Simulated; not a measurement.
A series of calculations on TiC

**1. Relaxation**

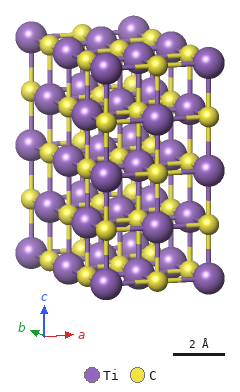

Solid TiC (set up in Fm-3m) (coarse preliminary run), before the relaxation. Style: ball-and-stick. Shown: the conventional cell (4 times the calculation's cell), repeated 1 × 2 × 2 with one cell outlined, slightly off an axis. Lengths and directions refer to the drawn axes.

Computed with DFT LDA, scalar-relativistic, plane waves, PAW.

Input
```yaml
crystal:
  lattice:
    - [0.0, 2.164, 2.164]
    - [2.164, 0.0, 2.164]
    - [2.164, 2.164, 0.0]
  atoms:
    - { symbol: Ti, position: [0.0, 0.0, 0.0] }
    - { symbol: C, position: [0.5, 0.5, 0.5] }
basis:
  ecutwfc: 420
kpoints:
  mp_grid: { grid: [8, 8, 8] }
hamiltonian:
  xc: lda
scf:
  occupations: { method: gaussian, width: 0.1 }
output:
  forces: true
  stress: true
  eigenvalues: true
relax:
  adjacent_minimum: "off"
  f_tol: 0.05
  max_steps: 80
  cell: { stress_tol: 0.5 }
```

Run as
```bash
dft run input.yaml --threads 1 --pin off --max-ram 3072MiB --backend cpu --events-out ev --progress --plain --runs-dir out
```

### Predict the outcome.

Over 2 accepted moves (3 points after the start) the energy falls by 36.3 meV per cell of the calculation. All forces vanish by symmetry, so only the cell relaxes. Pressure: −12.04 GPa at the start and −0.05 GPa at the end. At 1 point the geometry stayed and the basis and grid were re-selected for the new cell (energy shift of 1.7 meV per cell of the calculation at most each time). The atoms keep their places relative to the cell (all moves are under 0.005 Å). The drawn cell changes as follows: a = b = c 4.328 → 4.261 Å (−1.5 %); the volume changes by −4.6 %. Among the contacts that change: Ti1–Ti1 3.060 → 3.013 Å, Ti1–C2 2.164 → 2.131 Å. The space group stays Fm-3m (No. 225).

After the run, drawn alike:

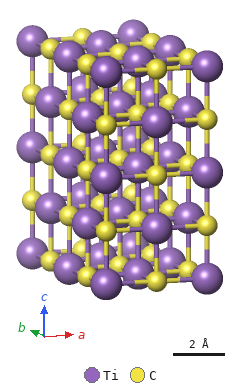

**2. Relaxation**

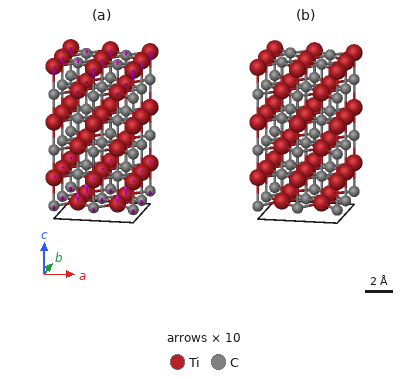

The structure of a slab of composition TiC (cut from the Fm-3m phase) before (left) and after (right) a relaxation, at one scale. The purple arrows give the displacements, magnified 10 times.

A ball-and-stick model of the 2 × 2 repeat of the cell, outlined in the plane, without the vacuum, seen slightly off an axis.

Case: (1 0 0) slab, atoms relaxed. The slab is the (1 0 0) face of TiC.

The calculation used an electronic-structure code, DFT PBEsol, scalar-relativistic, plane waves, PAW. Settings: plane-wave cutoff 420 eV; k-point mesh 11 × 11 × 1; occupations gaussian; smearing width 0.1 eV; no spin polarisation; dipole correction; atoms relaxed in a fixed cell; force threshold 0.02 eV/Å; at most 60 steps.

What changed between the two?

Answer. After 3 accepted moves (4 points after the start) the energy has fallen by 0.175 eV per cell of the calculation. The largest force component goes from 1.5 to 0.011 eV/Å. 1 step only repeated the SCF at the same geometry. The largest moves relative to the structure's centre, 0.080 Å, are those of Ti atoms. By element the largest moves are Ti 0.080 Å, C 0.036 Å. The cell doesn't change. Near-neighbour distances that change, for instance: C–Ti 2.147 → 2.061 Å, C–Ti 2.147 → 2.207 Å, Ti–Ti 3.036 → 2.996 Å, C–Ti 2.147 → 2.114 Å. Bond angles that change, for instance: C–Ti–C 180.0° → 173.8°, Ti–C–Ti 180.0° → 173.8°, Ti–C–Ti 90.0° → 86.9°. Cost: 71 s on 1 thread of AMD EPYC 9R45 96-Core Processor (Zen 5), with other jobs on the host, peak memory 0.64 GiB.

**3. A change**

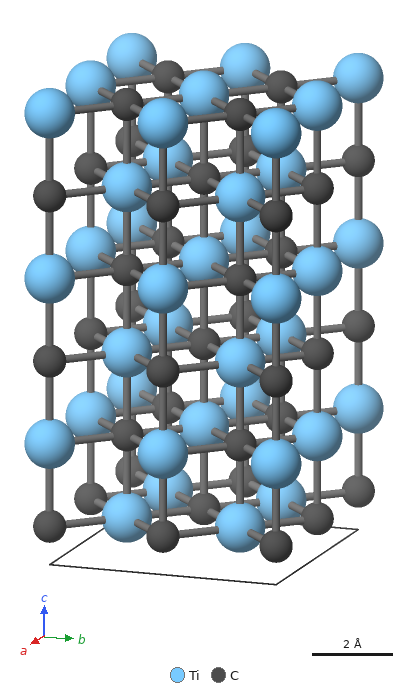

This is a (1 0 0) slab of TiC as cut from the relaxed bulk. A ball-and-stick model of the 2 × 2 repeat of the cell, outlined in the plane, without the vacuum, seen slightly off an axis.

These are results of DFT PBEsol, scalar-relativistic, plane waves, PAW, not measurements. Set-up: plane-wave cutoff 420 eV; occupations gaussian; smearing width 0.1 eV; no spin polarisation. The k-mesh is chosen for each cell (11×11×16, 11×11×1).

The variant: The atoms of the slab are relaxed at the bulk's in-plane cell.

### What does the calculation give for the changed structure?

The surface energy (mean of the two faces) falls from 2.05 to 1.90 J/m². The top spacing, between the TiC and TiC planes, goes from 2.15 to 2.13 Å (−0.6 %), the bottom one (TiC to TiC) from 2.15 to 2.13 Å (−0.6 %). The top plane rumples by 0.12 Å. The cell doesn't change. The largest moves relative to the structure's centre, 0.080 Å, are those of Ti atoms. By element the largest moves are Ti 0.080 Å, C 0.036 Å. Some distances before and after: C–Ti 2.147 → 2.061 to 2.207 Å.

The changed structure in the same view:

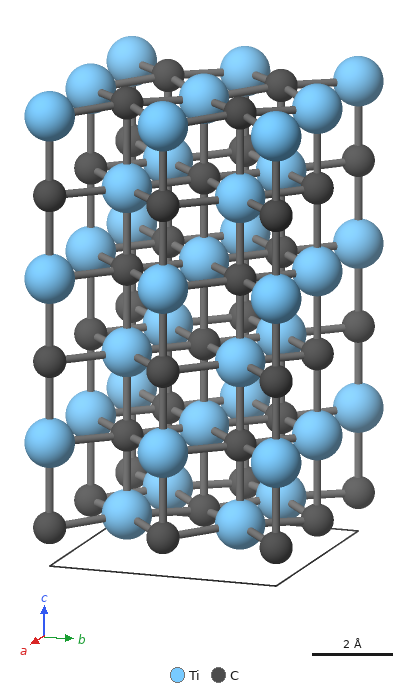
